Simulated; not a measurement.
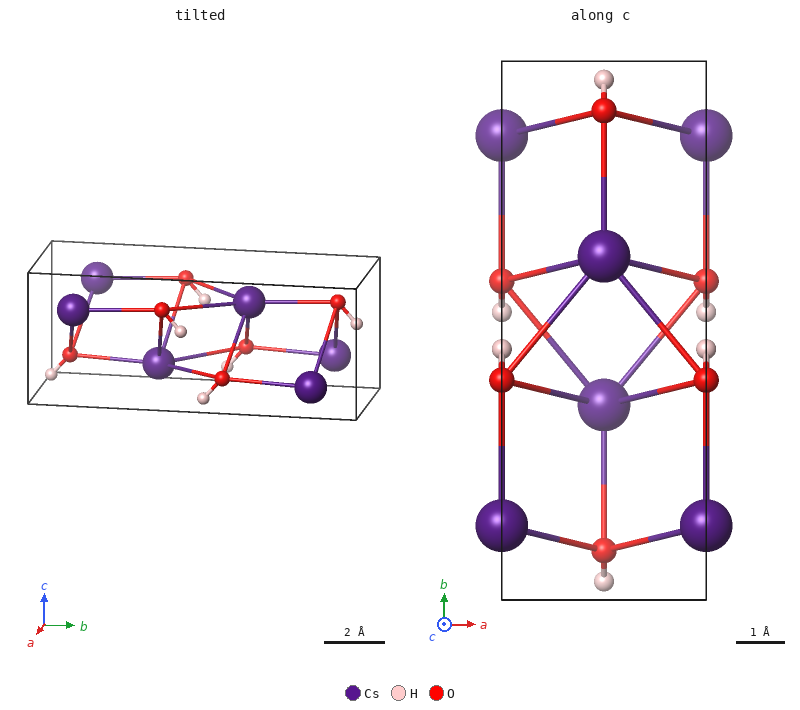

Drawn in the ball-and-stick manner and seen slightly off an axis and along the c axis. The wireframe shows the conventional unit cell.

CsHO, space group Cmc2_1 (No. 36), a = 4.266 Å, b = 11.251 Å, c = 4.571 Å, α = 90.00°, β = 90.00°, γ = 90.00°. Starting structure: a structure listed in the Materials Project. The cell was then strained or its atoms displaced on purpose. It was the input of a calculation with the program.

This one geometry was computed with an electronic-structure code (DFT, plane waves, PAW) at three levels of theory: PBE, r2SCAN and HSE06. It was relaxed with r2SCAN and then strained.

> Which level gives the highest pressure at this volume, and what does that say about its equilibrium volume?

Highest: PBE (1.9 GPa), which points to the largest equilibrium volume. Lowest, with the smallest volume: r2SCAN (0.3 GPa) and HSE06 (0.7 GPa). Levels within 0.5 GPa of each other can't be told apart.

> How does the band gap change with the level of theory?

PBE: a gap of 3.96 eV, direct; r2SCAN: a gap of 4.54 eV, indirect; HSE06: a gap of 5.51 eV, indirect, though the smallest direct gap is only 9 meV larger.

> Collect the results in a table.

| level | cutoff (eV) | k-mesh of the run's cell | gap (eV) | pressure (GPa) |
| --- | --- | --- | --- | --- |
| PBE | 420 | 6×6×6 | 3.96 | 1.9 |
| r2SCAN | 500 | 6×6×6 | 4.54 | 0.3 |
| HSE06 | 420 | 4×4×4 | 5.51 | 0.7 |

Gaps are taken on the k-mesh, the band path or extra points of each run.

Wall-clock times with 6 atoms in the input: PBE single point, 8.4 s; r2SCAN single point, 18 s; HSE06 single point, 4.4 min. They ran on 4 threads of Intel Xeon at 2.5 GHz (Skylake/Cascade Lake). Launch command: `dft run input.yaml --threads 4 --pin off --max-ram 4608MiB --backend cpu --events-out ev --progress --plain --runs-dir out`. The times give a sense of scale, and aren't a controlled comparison. The hosts were shared, and the program was a development build.
